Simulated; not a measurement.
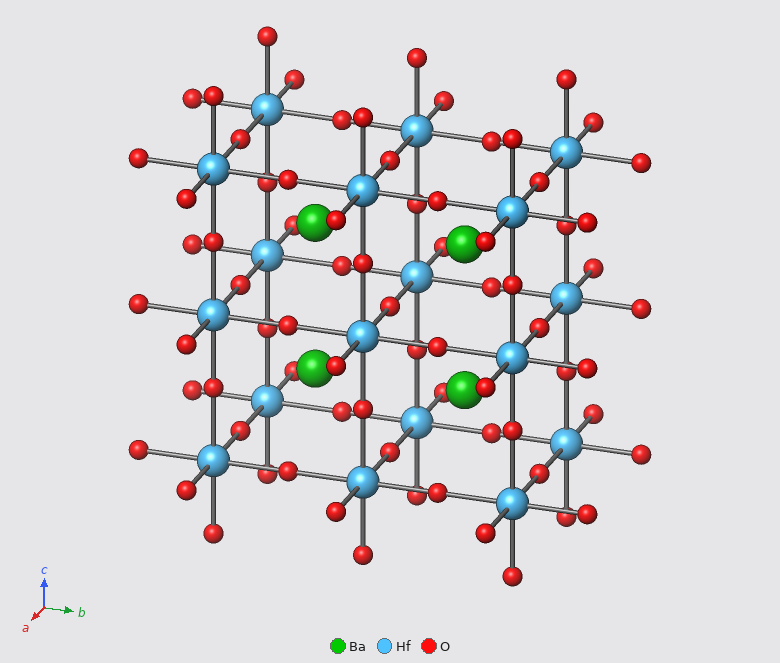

BaHfO3 (space group Pm-3m, No. 221): the end point of a relaxation with DFT PBE, scalar-relativistic, plane waves, PAW.

Bonds are taken as Hf–O below 2.4 Å; Ba is left out of the net, as the electropositive filling of the structure. Simplification: prune 0- and 1-connected atoms, fold 2-connected ones into links.

What kind of net remains, and which atoms are its nodes?

Answer. A uninodal 6-connected, three-periodic net: Hf is a 6-connected node. O becomes part of the edges.

Name the underlying net.

Answer. It is the pcu net, known from NaCl, ReO3 and the B-X framework of perovskite.

Is the net interpenetrated?

Answer. It is a single net, without interpenetration.

Give the point symbol of each node (shortest cycle at each angle).

Answer. Hf: 4¹²·6³.

How many nodes does the smallest cycle have?

Answer. Four.

The PBE cell relaxation behind this (5 atoms in its input) needed 8.1 s of wall time on one thread of Intel Xeon 6975P-C (Granite Rapids). The host was shared with other jobs. The program was a development build.
